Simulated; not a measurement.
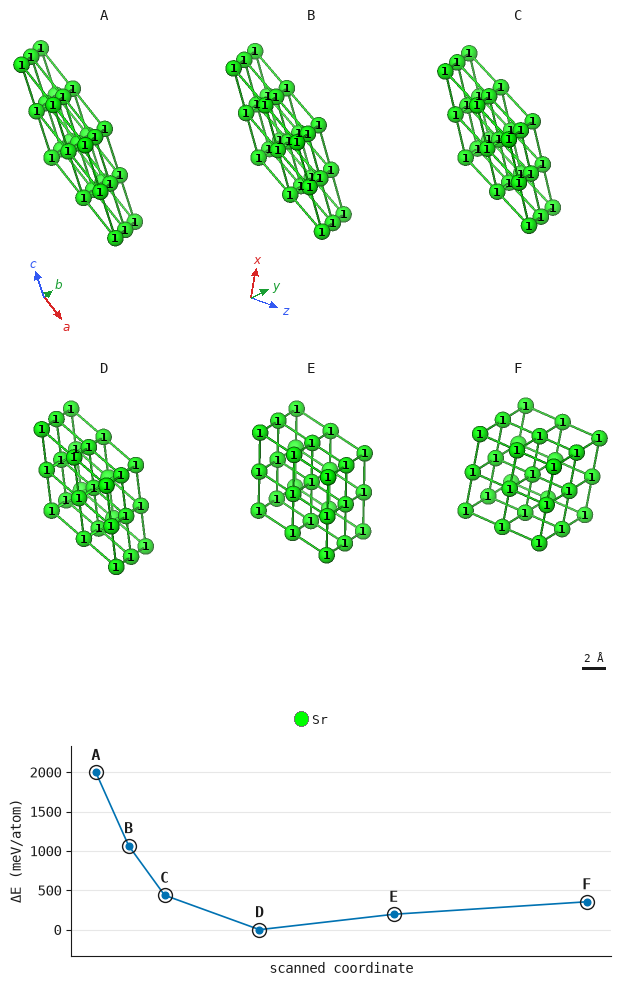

Frames of a one-coordinate scan of crystalline Sr (Im-3m). x, y and z are the Cartesian axes of the input. The picture is a ball-and-stick view of the cell of the calculation, repeated 2 × 2 × 2 with one cell outlined, seen slightly off an axis.

Computed with DFT LDA, scalar-relativistic, plane waves, PAW. Set-up: plane-wave cutoff 420 eV; k-point mesh 16 × 16 × 16; occupations gaussian; smearing width 0.15 eV; no spin polarisation. Energies (free energies at the smearing named) are counted from the cell as listed in its source, which wasn't relaxed.

**What is being scanned?**

The ratio of the cell's length along [111] to its lengths across, counted as 1 for the reference, is changed at fixed volume (a trigonal path), with the atoms kept at their fractional coordinates. In the frames the relative ratio is 0.50 (A), 0.60 (B), 0.71 (C), 1.00 (D), 1.41 (E), 2.00 (F). Of the computed points the lowest is at the relative ratio 1.00, 0 meV/atom. The end points stand at 1996 meV/atom (0.50) and 354 meV/atom (2.00). The unrelaxed reference is under a pressure of −1.8 GPa. The distortion takes the space group from Im-3m to R-3m, except for Pm-3m at 2.00. At the relative ratio 2.00 the cell of the drawing goes a 4.200 → 3.849 Å, b 4.200 → 3.849 Å, c 4.200 → 3.849 Å, α 109.5° → 90.0°, β 109.5° → 90.0°, γ 109.5° → 90.0°.

Cost: 6 of the runs behind this (LDA single point) took 2.2 to 7.8 s of wall time each (median 7.2 s), on one thread (processor not recorded). The program was a development build.
